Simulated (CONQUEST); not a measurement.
# A series of single points on NbC

System: NbC (Fm-3m, 4 atoms in the cell).
Method: Kohn-Sham DFT of a periodic cell, PBE, PseudoDojo NC PBE, no spin polarisation (CONQUEST 1.3).

The 7 runs differ only in the geometry, by an even scaling of the cell at fixed fractional positions. The structure derives from an entry of the Crystallography Open Database.

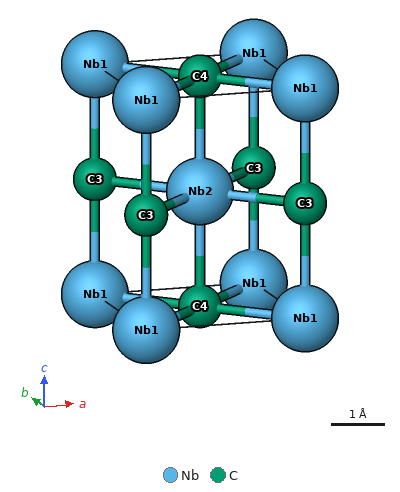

Figure 1. The structure of run 4 (ball-and-stick view of the cell of the calculation, seen slightly off an axis; atoms are numbered from 1 in the order of the input).

**Input of run 4**
```
IO.Title NbC
IO.Coordinates coords.dat
IO.FractionalAtomicCoords T
IO.Iprint 2
IO.Iprint_init 1
General.NumberOfSpecies 2
General.PseudopotentialType hamann
AtomMove.TypeOfRun static
AtomMove.FullStress T
Grid.PointsAlongX 32
Grid.PointsAlongY 32
Grid.PointsAlongZ 48
DM.SolutionMethod diagon
Diag.MPMesh T
Diag.GammaCentred T
Diag.MPMeshX 8
Diag.MPMeshY 8
Diag.MPMeshZ 6
Diag.kT 0.00183747
minE.SCTolerance 1e-6
SC.MaxIters 100
IO.AtomChargeOutput T
%block ChemicalSpeciesLabel
1 92.910 Nb
2 12.010 C
%endblock
```

Command:
```bash
OMP_NUM_THREADS=1 Conquest
```

Lattice vectors (Å) and fractional positions of run 4:
```
   3.160131    0.000000    0.000000
   0.000000    3.160131    0.000000
   0.000000    0.000000    4.469100
Nb  0.000000  0.000000  0.000000
Nb  0.500000  0.500000  0.500000
C   0.000000  0.000000  0.500000
C   0.500000  0.500000  0.000000
```

Run 2 has the same physical settings and fractional positions; its lattice vectors (Å) are:
```
   3.117421    0.000000    0.000000
   0.000000    3.117421    0.000000
   0.000000    0.000000    4.408699
```

**Results, with one run withheld**

```tsv
run	volume per atom (Å³)	free energy per atom, from the lowest run given (meV)	pressure (GPa)
1	10.488	78.36	29.98
2	10.711	?	?
3	10.934	18.39	12.54
4	11.158	4.95	6.55
5	11.381	0.00	0.05
6	11.604	4.07	−5.30
7	11.827	15.24	−11.08
```

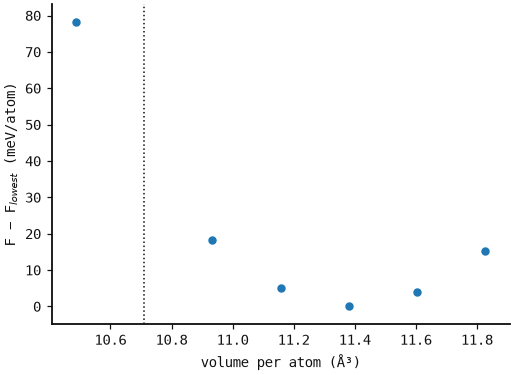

Figure 2. Free energy per atom of the runs given; the dotted line marks run 2.

What should run 2 give?

A cubic polynomial in V^(−2/3) (the Birch–Murnaghan form), fitted to the 6 runs given, misses them by at most 0.26 meV per atom. With x = V^(−2/3) − 0.19956 Å⁻², it reads F = 2.6345 + 2463.7 x + 6.2638e+05 x² + 9.971e+05 x³ (meV per atom). At run 2 it gives 42.65 meV per atom, and the run itself gives 41.84. The slope of the fit gives a pressure −dF/dV of 21.34 GPa there, and the run prints 21.70 GPa. The two needn't agree exactly: the fit is approximate, and the printed stress carries an error of its own. The fit has its minimum at 11.386 Å³ per atom, where V d²F/dV² gives 303 GPa: the bulk modulus at this level, since symmetry fixes the shape and the positions.

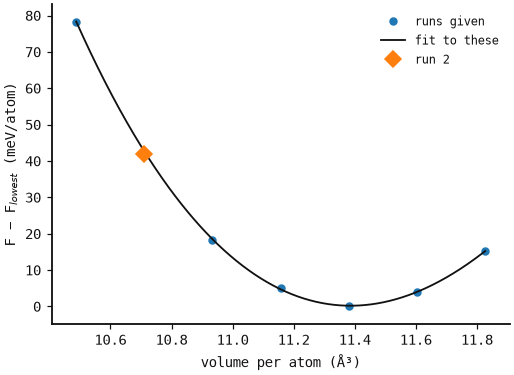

Figure 3. The fit and the withheld run.

**Some lines of the output (run 2)**
```
[...]
          DFT Total Energy                 :      -136.644384989325772 Ha
          Free Energy (E-TS)               :      -136.653188079748219 Ha
          DFT Total Energy                 :      -136.652199812438027 Ha
          Free Energy (E-TS)               :      -136.652929760811304 Ha
          DFT Total Energy                 :      -136.652518062663944 Ha
          Free Energy (E-TS)               :      -136.652927584389346 Ha
          DFT Total Energy                 :      -136.652524793634939 Ha
          Free Energy (E-TS)               :      -136.652927777625820 Ha
          DFT Total Energy                 :      -136.652525137405974 Ha
          Free Energy (E-TS)               :      -136.652927679313734 Ha
          DFT Total Energy                 :      -136.652524986191111 Ha
      | Free Energy as E-TS      =      -136.652927679313734 Ha
      |* DFT total energy        =      -136.652524986191111 Ha
    force: Average pressure:     21.70195278 GPa
```

Notes: With a small basis of atomic orbitals these values can differ much from converged plane-wave results.

Timing: 7 timed runs behind this (PBE equation of state) took 5.2 to 6.5 min of wall time each (median 5.4 min), on one thread of Intel Xeon Platinum 8259CL (Skylake/Cascade Lake). The hosts were shared with other jobs.
